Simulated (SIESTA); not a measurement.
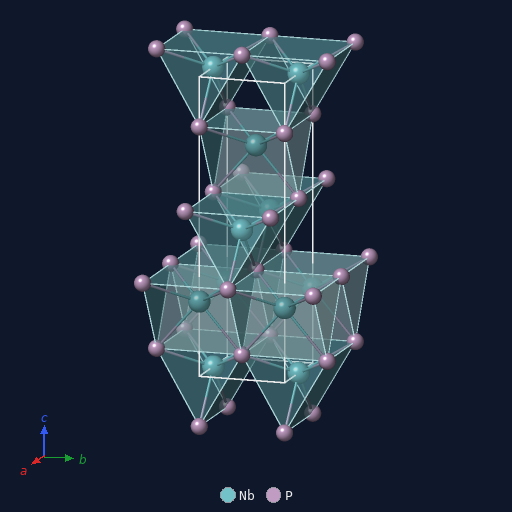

System: NbP, space group I4_1md (No. 109). The picture shows the conventional cell.

The given structure:
```cif
data_structure
_symmetry_space_group_name_H-M 'P 1'
_symmetry_Int_Tables_number 1
_cell_length_a 6.2096
_cell_length_b 6.2096
_cell_length_c 6.2096
_cell_angle_alpha 148.704
_cell_angle_beta 148.704
_cell_angle_gamma 44.848
_cell_volume 64.41
loop_
_atom_site_label
_atom_site_type_symbol
_atom_site_fract_x
_atom_site_fract_y
_atom_site_fract_z
_atom_site_occupancy
Nb1 Nb 0.24988 0.74988 0.50000 1
Nb2 Nb 0.49988 0.49988 0.00000 1
P1 P 0.83275 0.33275 0.50000 1
P2 P 0.08275 0.08275 0.00000 1
```

Method: DFT in numerical atomic orbitals with pseudopotentials, no spin polarisation; energies at scaled volumes of the given cell, shape and fractions fixed, counted from the fit's minimum, third-order Birch-Murnaghan fit (SIESTA 5.4.2). Level: PBEsol.

| setting | value |
| --- | --- |
| k mesh | 11×11×11 |
| occupations | Fermi–Dirac |
| smearing width | 0.05 eV |
| potentials | PseudoDojo 0.4 standard, converted to PSML, two zetas on semicore shells |
| program settings | basis DZP, mesh cutoff 800 Ry |

What does the calculation give for the energy and pressure against volume? The volume takes the values 15.14, 15.46, 15.78, 16.10, 16.43 Å³/atom.

A third-order Birch–Murnaghan fit gives V0 = 15.72 Å³/atom, B0 = 201 GPa and B′ = 4.5. The energy is 14.80 meV/atom at volume 15.14 Å³/atom and 18.09 meV/atom at 16.43 Å³/atom; the lowest computed point is at volume 15.78 Å³/atom (0.13 meV/atom), and no other minimum shows. The pressure falls from 8.35 GPa at volume 15.14 Å³/atom to −7.96 GPa at 16.43 Å³/atom, and changes sign near 15.73 Å³/atom.

| volume (Å³/atom) | energy (meV/atom) | pressure (GPa) |
| --- | --- | --- |
| 15.14 | 14.80 | 8.35 |
| 15.46 | 2.91 | 3.57 |
| 15.78 | 0.13 | −0.71 |
| 16.10 | 5.47 | −4.52 |
| 16.43 | 18.09 | −7.96 |

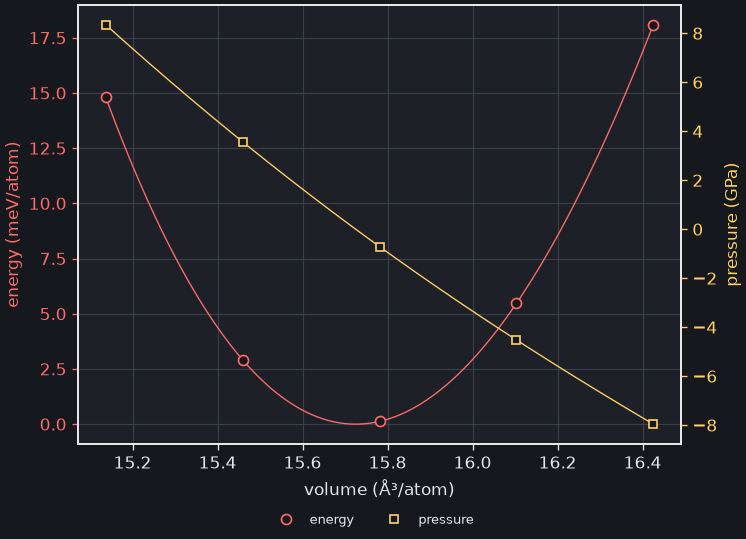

Caveats: mulliken charges mean little with such far-reaching orbitals; the atomic fractions, and in a volume scan the shape, are frozen while scaling, which makes layered, chain and framework solids too stiff.

Cost: the PBEsol equation of state behind this (4 atoms in its input) took 34 min (wall time) on one thread of Intel Xeon Platinum 8375C (Ice Lake). The host was shared with other jobs.
